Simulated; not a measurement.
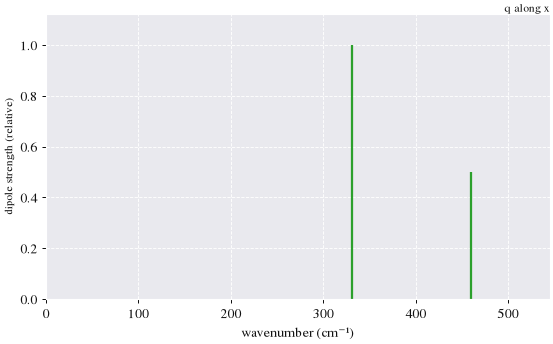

Plotted: polar optical modes, transverse and longitudinal, approaching the zone centre along x. The spectrum is scaled to its strongest line.

Method: optical phonons of an insulator on the approach to the zone centre along x, y and z with the field of polar modes, imaginary frequencies are negative; plane waves with PAW datasets. Level: PBE, no spin polarisation.

**For which of these solids was it computed?**
A. TlBr, Fm-3m (No. 225), 38.9 Å³/atom
B. Li₂S, Fm-3m (No. 225), 15.2 Å³/atom
C. CsH, Pm-3m (No. 221), 28.8 Å³/atom

B, Li₂S: strongest line at 330.8, highest clear line at 460.1 cm⁻¹. The others give: CsH, strongest line at 280.5, highest clear line at 638.6 cm⁻¹; TlBr, strongest line at 45.3, highest clear line at 101.4 cm⁻¹.

For CsH, limits of the calculation: response not fully shown to be converged on the k mesh.

Time and hardware: 3 timed runs behind this (PBE phonon) needed 26 s to 2 min of wall time each, on one thread of Arm Neoverse N1 (where recorded). Some hosts were shared, so the times are rough. The program was a development build.
